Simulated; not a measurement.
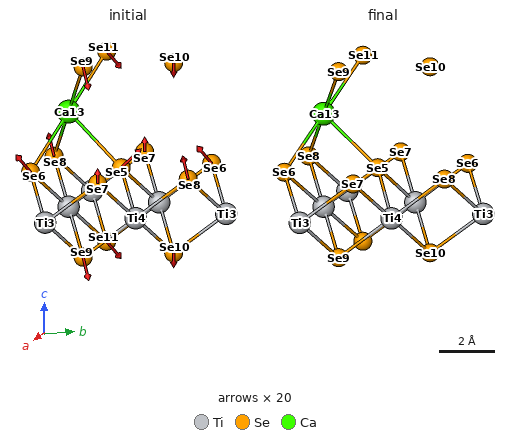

The structure of crystalline CaTi4Se8 (set up in P-3m1) (coarse preliminary run) before (left) and after (right) a relaxation, at one scale. The red arrows give the displacements (the part carried along by the change of the cell is left out), 20 times their true length.

The picture is a ball-and-stick view of the atoms within 5.0 Å of the atom that moves most (axes of the cell of the calculation), seen slightly off an axis.

Case: 1 Ca put on empty site 1 of 4 host cells, relaxed.

These are results of an electronic-structure code, DFT PBE+D3(BJ), scalar-relativistic, plane waves, PAW, not measurements.

Input file:
```yaml
crystal:
  lattice:
    - [6.9587558477, 0.0, 0.0]
    - [-3.4793779238, 6.0264593428, 0.0]
    - [0.0, 0.0, 7.1541577777]
  atoms:
    - { symbol: Ti, position: [0.0, 0.0, 0.0] }
    - { symbol: Ti, position: [0.0, 0.5, 0.0] }
    - { symbol: Ti, position: [0.5, 0.0, 0.0] }
    - { symbol: Ti, position: [0.5, 0.5, 0.0] }
    - { symbol: Se, position: [0.1666666667, 0.3333333333, 0.2174135024] }
    - { symbol: Se, position: [0.1666666667, 0.8333333333, 0.2174135024] }
    - { symbol: Se, position: [0.6666666667, 0.3333333333, 0.2174135024] }
    - { symbol: Se, position: [0.6666666667, 0.8333333333, 0.2174135024] }
    - { symbol: Se, position: [0.3333333333, 0.1666666667, 0.7825864979] }
    - { symbol: Se, position: [0.3333333333, 0.6666666667, 0.7825864979] }
    - { symbol: Se, position: [0.8333333333, 0.1666666667, 0.7825864979] }
    - { symbol: Se, position: [0.8333333333, 0.6666666667, 0.7825864979] }
    - { symbol: Ca, position: [0.0, 0.0, 0.5000000004] }
basis:
  ecutwfc: 420
kpoints:
  mp_grid: { grid: [3, 3, 4] }
hamiltonian:
  xc: pbe
  dispersion: d3bj
scf:
  occupations: { method: gaussian, width: 0.1 }
output:
  forces: true
  stress: true
  eigenvalues: true
relax:
  adjacent_minimum: "off"
  f_tol: 0.0325
  max_steps: 70
  cell: { stress_tol: 0.24 }
```

Run as
```bash
dft run input.yaml --threads 2 --pin off --max-ram 5120MiB --backend cpu --events-out ev --progress --plain --runs-dir out
```

Q: What changed between the two?

A: The energy falls by 7.3 meV per atom in 2 accepted moves (3 points after the start). Largest force component: 0.36 eV/Å at the start, 0.028 eV/Å at the end. Pressure: 1.53 GPa at the start and −0.02 GPa at the end. At 1 point the geometry stayed and the basis and grid were re-selected for the new cell (energy shift of less than 0.05 meV per atom at most each time). The largest moves relative to the cell, 0.055 Å, are those of Se5, Se6, Se8, Se9, Se11 and Se12. Se5 goes along [1 2 2]. Ti and Ca stay in place. The volume changes by +0.3 %, with a = b 6.959 → 7.049 Å (+1.3 %), c 7.154 → 6.992 Å (−2.3 %). Some distances before and after: Ti1–Se11 2.541 → 2.595 Å, Ti2–Se10 2.541 → 2.558 Å, Se11–Ca13 2.850 → 2.839 Å, Ti2–Se11 2.541 → 2.548 Å. Bond angles that change, for instance: Ti1–Se8–Ca13 82.9° → 80.0°. The space group stays P-3m1 (No. 164).

Cost: the PBE+D3(BJ) cell relaxation behind this (13 atoms in its input) took 40 s of wall time on 2 threads of Intel Xeon Platinum 8259CL (Skylake/Cascade Lake), with a peak memory of 1 GiB. The machine was shared, so the time is rough. The program was a development build.
